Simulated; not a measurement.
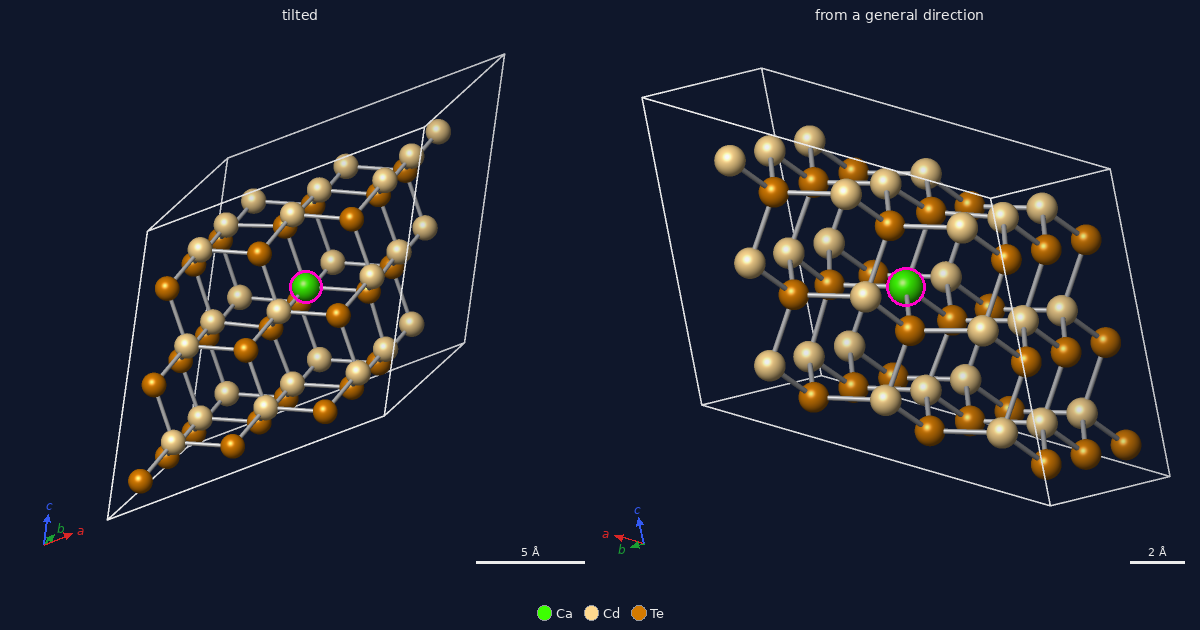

Ball-and-stick representation of a periodic structure, projected slightly off an axis and from a general direction. The edges of the supercell are marked. The host is CdTe, in a cell of 54 sites, and the cell is neutral. A ring marks the defect's site.

### Find the defect and describe its site.

Calcium on a cadmium site (a substitutional impurity). It is bonded to four Te in a tetrahedral arrangement at about 3.0 Å.

The atoms were relaxed in the host's cell with DFT PBE, scalar-relativistic, plane waves, PAW.

The PBE relaxation behind this (54 atoms in its input) needed 3.8 min (wall time) on 8 threads of Arm Neoverse V2, with a peak memory of 12 GiB. The machine was shared, so the time is rough. The program was a development build.
